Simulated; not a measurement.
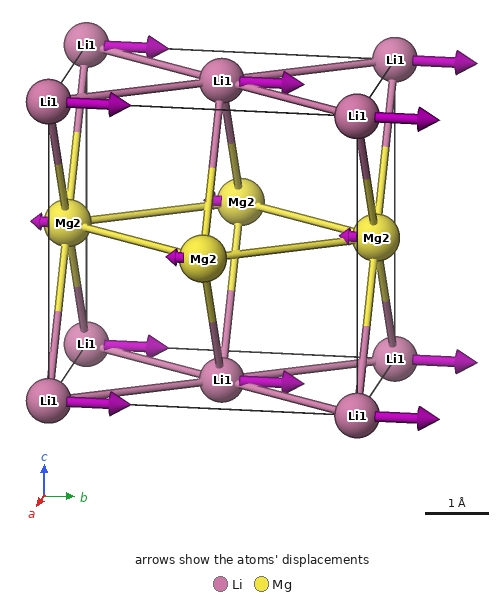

Phonons of crystalline LiMg, space group Cmmm (No. 65), at the zone centre. The optical levels lie at 77, 241, 315 cm⁻¹. One mode is drawn. Displacements are drawn as purple arrows; their common scale and sign are arbitrary. Style: ball-and-stick. Shown: the conventional cell (2 times the calculation's cell), slightly off an axis. Lengths and directions refer to the drawn axes.

Theory: DFT r2SCAN, scalar-relativistic, plane waves, PAW. (plane-wave cutoff 500 eV; k-point mesh 14 × 14 × 10; occupations fermi dirac; smearing width 0.15 eV; no spin polarisation)

The frequencies depend somewhat on the k-mesh and the smearing.

> Which of these frequencies is the drawn mode's?

The level at 77 cm⁻¹. This is the B₂u mode, the lowest optical level, infrared-active by symmetry. The Li sublattice moves against the Mg sublattice, along b; the kinetic energy is shared as Li 78 %, Mg 22 %. In this calculation the crystal has no gap, so free carriers would screen its infrared response.

The r2SCAN phonon run behind this took 6.4 min (wall time) on one thread (processor not recorded). The program was a development build.
